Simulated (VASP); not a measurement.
# Geometry relaxation of CdSe (part 2 of 2)

CdSe (Fm-3m, 2 atoms in the cell); Kohn-Sham DFT of a periodic cell, PBEsol, VASP PAW PBE potentials, minimal, no spin polarisation (VASP 6.6.1); cutoff 580 eV, 12×12×12 k-mesh, Gaussian smearing of 0.1 eV. The structure derives from a Materials Project entry.

Geometry of the input (Å; fractional positions):
```
0.0000  2.8740  2.8740
2.8740  0.0000  2.8740
2.8740  2.8740  0.0000
Cd 0.0000  0.0000  0.0000
Se 0.5000  0.5000  0.5000
```

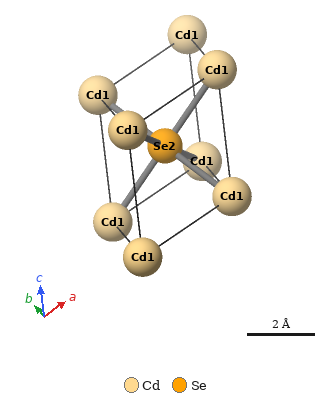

**Figure 1.** The geometry at step 1 of the log (ball-and-stick view of the cell of the calculation, seen slightly off an axis; atoms are numbered from 1 in the order of the input).

Parts of OUTCAR, continued:
```
   k-points           NKPTS =     72   k-points in BZ     NKDIM =     72   number of bands    NBANDS=     13
   number of dos      NEDOS =    301   number of ions     NIONS =      2
   total plane-waves  NPLWV =  32768
   dimension x,y,z NGX =    32 NGY =   32 NGZ =   32
   dimension x,y,z NGXF=    64 NGYF=   64 NGZF=   64
   ions per type =               1   1
   NGX,Y,Z   is equivalent  to a cutoff of  13.09, 13.09, 13.09 a.u.
   NGXF,Y,Z  is equivalent  to a cutoff of  26.18, 26.18, 26.18 a.u.
 SYSTEM =  CdSe
   PREC   = accura    normal or accurate (medium, high low for compatibility)
   ISTART =      0    job   : 0-new  1-cont  2-samecut
   ICHARG =      2    charge: 1-file 2-atom 10-const
   ISPIN  =      1    spin polarized calculation?
   LNONCOLLINEAR =      F non collinear calculations
   LSORBIT =      F    spin-orbit coupling
   LASPH  =      T    aspherical Exc in radial PAW
   ENCUT  =  580.0 eV  42.63 Ry    6.53 a.u.   7.98  7.98  7.98*2*pi/ulx,y,z
   NELM   =     80;   NELMIN=  2; NELMDL= -5     # of ELM steps
   EDIFF  = 0.1E-06   stopping-criterion for ELM
   LREAL  =      F    real-space projection
   EDIFFG = -.5E-02   stopping-criterion for IOM
   NSW    =     90    number of steps for IOM
   IBRION =      2    ionic relax: 0-MD 1-quasi-New 2-CG
   NFREE  =      1    steps in history (QN), initial steepest desc. (CG)
   ISIF   =      3    stress and relaxation
   ISYM   =      2    0-nonsym 1-usesym 2-fastsym
   POTIM  = 0.5000    time-step for ionic-motion
   TEBEG  =    0.0;   TEEND  =   0.0 temperature during run
   PSTRESS=    0.0 pullay stress
   NELECT =      18.0000    total number of electrons
   NUPDOWN=      -1.0000    fix difference up-down
   EMIN   =  10.00;   EMAX   =-10.00  energy-range for DOS
   EFERMI =   0.00;   METHOD = LEGACY
   ISMEAR =     0;   SIGMA  =   0.10  broadening in eV -4-tet -1-fermi 0-gaus
   EFERMI_NEDOS =   21; number of points for ismear=-14 and -15
   IALGO  =     38    algorithm
   IMIX   =      4    mixing-type and parameters
     AMIX     =   0.40;   BMIX     =  1.00
     AMIX_MAG =   1.60;   BMIX_MAG =  1.00
  volume/ion in A,a.u.               =      23.74       160.19
  Fermi-wavevector in a.u.,A,eV,Ry     =   1.184882  2.239103 19.101849  1.403946
  Thomas-Fermi vector in A             =   2.321088
   LORBIT       =      0    0 simple, 1 ext, 2 COOP (PROOUT), +10 PAW based schemes
   GGA     = PS    functional components
   LHFCALC =     F    Hartree Fock is set to
   AEXX    =    0.0000 exact exchange contribution
   IVDW    =     0    specifies the selected vdW correction
   LEPSILON=     F    determine dielectric tensor
   LRPA    =     F    only Hartree local field effects (RPA)
 conjugate gradient relaxation of ions
 non-spin polarized calculation
 Gauss-broadening in eV      SIGMA  =   0.10
  energy-cutoff  :      580.00
  volume of cell :       47.48
 maximum number of plane-waves:      1540
   NGX = 15   NGY = 15   NGZ = 15

--------------------------------------- Ionic step        1  -------------------------------------------

 number of electron      17.9999995 magnetization

 Free energy of the ion-electron system (eV)
  ---------------------------------------------------
  ext. energy  EPLUGINS =         0.00000000
  ---------------------------------------------------
  free energy    TOTEN  =        -5.96162602 eV

  energy without entropy =       -5.95808116  energy(sigma->0) =       -5.95985359

------------------------ aborting loop because EDIFF is reached ----------------------------------------

  FORCE on cell =-STRESS in cart. coord.  units (eV):
  Direction    XX          YY          ZZ          XY          YZ          ZX
  --------------------------------------------------------------------------------------
  -------------------------------------------------------------------------------------
  Total       -1.0596222     -1.0596222     -1.0596222      0.0000000     -0.0000000     -0.0000000
  in kB      -35.7594146    -35.7594146    -35.7594146      0.0000000     -0.0000000     -0.0000000
  external PRESSURE =     -35.7594146 kB  Pullay stress =       0.0000000 kB

 VOLUME and BASIS-vectors are now :
 -----------------------------------------------------------------------------
  energy-cutoff  :      580.00
  volume of cell :       47.48
      direct lattice vectors                 reciprocal lattice vectors
     0.000000000  2.873958000  2.873958000    -0.173976098  0.173976098  0.173976098
     2.873958000  0.000000000  2.873958000     0.173976098 -0.173976098  0.173976098
     2.873958000  2.873958000  0.000000000     0.173976098  0.173976098 -0.173976098

 POSITION                                       TOTAL-FORCE (eV/Angst)
 -----------------------------------------------------------------------------------
      0.00000      0.00000      0.00000        -0.000000      0.000000      0.000000
      2.87396      2.87396      2.87396         0.000000     -0.000000     -0.000000
 -----------------------------------------------------------------------------------
    total drift:                                0.000000     -0.000000     -0.000000

  FREE ENERGIE OF THE ION-ELECTRON SYSTEM (eV)
  ---------------------------------------------------
  free  energy   TOTEN  =        -5.9616260247 eV

  energy  without entropy=       -5.9580811611  energy(sigma->0) =       -5.95985359

--------------------------------------- Ionic step        2  -------------------------------------------

 number of electron      18.0000004 magnetization

------------------------ aborting loop because EDIFF is reached ----------------------------------------

  FORCE on cell =-STRESS in cart. coord.  units (eV):
  Direction    XX          YY          ZZ          XY          YZ          ZX
  --------------------------------------------------------------------------------------
  -------------------------------------------------------------------------------------
  Total        0.4021152      0.4021152      0.4021152     -0.0000000      0.0000000     -0.0000000
  in kB       14.6664122     14.6664122     14.6664122     -0.0000000      0.0000000     -0.0000000
  external PRESSURE =      14.6664122 kB  Pullay stress =       0.0000000 kB

 VOLUME and BASIS-vectors are now :
 -----------------------------------------------------------------------------
  energy-cutoff  :      580.00
  volume of cell :       43.93
      direct lattice vectors                 reciprocal lattice vectors
    -0.000000000  2.800501086  2.800501086    -0.178539477  0.178539477  0.178539477
     2.800501086 -0.000000000  2.800501086     0.178539477 -0.178539477  0.178539477
     2.800501086  2.800501086 -0.000000000     0.178539477  0.178539477 -0.178539477

 POSITION                                       TOTAL-FORCE (eV/Angst)
 -----------------------------------------------------------------------------------
      5.60100      2.80050      2.80050        -0.000000     -0.000000     -0.000000
      2.80050      2.80050      2.80050         0.000000      0.000000      0.000000
 -----------------------------------------------------------------------------------
    total drift:                                0.000000     -0.000000     -0.000000

  FREE ENERGIE OF THE ION-ELECTRON SYSTEM (eV)
  ---------------------------------------------------
  free  energy   TOTEN  =        -5.9895100115 eV

  energy  without entropy=       -5.9861346927  energy(sigma->0) =       -5.98782235

--------------------------------------- Ionic step        3  -------------------------------------------

 number of electron      18.0000003 magnetization

 Free energy of the ion-electron system (eV)
  ---------------------------------------------------
  ext. energy  EPLUGINS =         0.00000000
  ---------------------------------------------------
  free energy    TOTEN  =        -5.99338159 eV

  energy without entropy =       -5.98997541  energy(sigma->0) =       -5.99167850

 E-fermi :   2.6663     XC(G=0): -10.4686     alpha+bet : -8.0777

 val. band max:        2.6471682294   @ k =  -0.2500   0.1667   0.0000
 cond. band min:       2.8567859333   @ k =   0.0000   0.0000   0.0000
 fundamental gap:      0.2096177039
 Fermi energy:         2.6662697919

 k-point     1 :       0.0000    0.0000    0.0000
  band No.  band energies     occupation
      1     -10.6356      2.00000
      2      -5.3325      2.00000
      3      -5.3325      2.00000
      4      -5.3123      2.00000
      5      -5.3123      2.00000
      6      -5.3123      2.00000
      7       1.9452      2.00000
      8       1.9452      2.00000
      9       1.9452      2.00000
     10       2.8568      0.00705
     11      11.2816      0.00000
     12      11.2816      0.00000
     13      11.2816      0.00000

 k-point     2 :       0.0833    0.0000    0.0000
  band No.  band energies     occupation
      1     -10.5790      2.00000
      2      -5.3498      2.00000
      3      -5.3498      2.00000
      4      -5.3177      2.00000
      5      -5.3030      2.00000
      6      -5.3030      2.00000
      7       1.0773      2.00000
      8       1.9836      2.00000
      9       1.9836      2.00000
     10       3.7105      0.00000
     11      10.4851      0.00000
     12      11.1463      0.00000
     13      11.1463      0.00000

 k-point     3 :       0.1667    0.0000    0.0000
  band No.  band energies     occupation
      1     -10.4170      2.00000
      2      -5.4004      2.00000
      3      -5.4004      2.00000
      4      -5.3360      2.00000
      5      -5.2732      2.00000
      6      -5.2732      2.00000
      7      -0.0605      2.00000
      8       2.0920      2.00000
      9       2.0920      2.00000
     10       4.7595      0.00000
     11       9.5340      0.00000
     12      10.3254      0.00000
     13      10.3254      0.00000

 k-point     4 :       0.2500    0.0000    0.0000
  band No.  band energies     occupation
      1     -10.1746      2.00000
      2      -5.4685      2.00000
      3      -5.4685      2.00000
      4      -5.3723      2.00000
      5      -5.2314      2.00000
      6      -5.2314      2.00000
      7      -1.0859      2.00000
      8       2.2499      2.00000
      9       2.2499      2.00000
     10       5.4711      0.00000
     11       8.9724      0.00000
     12       9.3457      0.00000
     13       9.3457      0.00000

 k-point     5 :       0.3333    0.0000    0.0000
  band No.  band energies     occupation
      1      -9.9006      2.00000
      2      -5.5350      2.00000
      3      -5.5350      2.00000
      4      -5.4307      2.00000
      5      -5.1890      2.00000
      6      -5.1890      2.00000
      7      -1.9025      2.00000
      8       2.4231      1.99942
      9       2.4231      1.99942
     10       5.6657      0.00000
     11       8.5407      0.00000
     12       8.5407      0.00000
     13       8.8681      0.00000

 [... the levels of 18 k-points are left out ...]

 k-point    24 :      -0.4167    0.1667    0.0000
  band No.  band energies     occupation
      1      -9.5965      2.00000
      2      -5.5540      2.00000
      3      -5.4878      2.00000
      4      -5.3964      2.00000
      5      -5.1478      2.00000
      6      -5.1161      2.00000
      7      -2.3430      2.00000
      8       0.9889      2.00000
      9       2.2051      2.00000
     10       5.9147      0.00000
     11       7.3578      0.00000
     12       8.6437      0.00000
     13      10.5344      0.00000

 [... further k-points ...]

------------------------ aborting loop because EDIFF is reached ----------------------------------------

  FORCE on cell =-STRESS in cart. coord.  units (eV):
  Direction    XX          YY          ZZ          XY          YZ          ZX
  --------------------------------------------------------------------------------------
  -------------------------------------------------------------------------------------
  Total        0.0011719      0.0011719      0.0011719     -0.0000000      0.0000000      0.0000000
  in kB        0.0419198      0.0419198      0.0419198     -0.0000000      0.0000000      0.0000000
  external PRESSURE =       0.0419198 kB  Pullay stress =       0.0000000 kB

 VOLUME and BASIS-vectors are now :
 -----------------------------------------------------------------------------
  energy-cutoff  :      580.00
  volume of cell :       44.79
      direct lattice vectors                 reciprocal lattice vectors
    -0.000000000  2.818744560  2.818744560    -0.177383934  0.177383934  0.177383934
     2.818744560 -0.000000000  2.818744560     0.177383934 -0.177383934  0.177383934
     2.818744560  2.818744560 -0.000000000     0.177383934  0.177383934 -0.177383934

 POSITION                                       TOTAL-FORCE (eV/Angst)
 -----------------------------------------------------------------------------------
     -0.00000      0.00000      0.00000        -0.000000     -0.000000     -0.000000
      2.81874      2.81874      2.81874         0.000000      0.000000      0.000000
 -----------------------------------------------------------------------------------
    total drift:                                0.000000     -0.000000     -0.000000

  FREE ENERGIE OF THE ION-ELECTRON SYSTEM (eV)
  ---------------------------------------------------
  free  energy   TOTEN  =        -5.9933815923 eV

  energy  without entropy=       -5.9899754135  energy(sigma->0) =       -5.99167850

 reached required accuracy - stopping structural energy minimisation
```

CONTCAR:
```
CdSe
   1.00000000000000
    -0.0000000000000000    2.8187445597737160    2.8187445597737160
     2.8187445597737160   -0.0000000000000000    2.8187445597737160
     2.8187445597737160    2.8187445597737160   -0.0000000000000000
  Cd              Se
     1     1
Direct
     0.0000000000000000    0.0000000000000000    0.0000000000000000
     0.5000000000000000    0.5000000000000000    0.5000000000000000

  0.00000000E+00  0.00000000E+00  0.00000000E+00
  0.00000000E+00  0.00000000E+00  0.00000000E+00
```

Trajectory as extended XYZ (Å, eV, eV/Å), 3 frames, from step=0 to step=2:
```
2
Lattice="0.0000 2.8740 2.8740 2.8740 0.0000 2.8740 2.8740 2.8740 0.0000" Properties=species:S:1:pos:R:3:forces:R:3 step=0 energy=-5.96163
Cd    0.0000    0.0000    0.0000    0.0000   0.0000   0.0000
Se    2.8740    2.8740    2.8740    0.0000   0.0000   0.0000
2
Lattice="-0.0000 2.8005 2.8005 2.8005 -0.0000 2.8005 2.8005 2.8005 -0.0000" Properties=species:S:1:pos:R:3:forces:R:3 step=1 energy=-5.98951
Cd    5.6010    2.8005    2.8005    0.0000   0.0000   0.0000
Se    2.8005    2.8005    2.8005    0.0000   0.0000   0.0000
2
Lattice="-0.0000 2.8187 2.8187 2.8187 -0.0000 2.8187 2.8187 2.8187 -0.0000" Properties=species:S:1:pos:R:3:forces:R:3 step=2 energy=-5.99338
Cd    0.0000    0.0000    0.0000    0.0000   0.0000   0.0000
Se    2.8187    2.8187    2.8187    0.0000   0.0000   0.0000
```

Summary:

```csv
quantity,value
outcome,converged
space group (tolerance 0.01 Å),Fm-3m (225)
electrons treated,18
free energy,−5.9934 eV
Fermi energy,2.666 eV
gap on the k-point mesh,none (metallic)
pressure,0.00 GPa
final volume,44.79 Å³
largest force (length of the vector) at the end,under 0.001 eV/Å
final cell,"a = 3.986 Å, b = 3.986 Å, c = 3.986 Å, α = 60.00°, β = 60.00°, γ = 60.00°"
hardware,"1 thread of AMD EPYC (Zen 5), 64 GiB of memory available, shared host"
wall time,53 s
peak memory,0.19 GiB
```

Remarks:

The volume changed by more than 5 % on the plane waves of the start, so the result carries a basis error; a second relaxation from the end is advised.
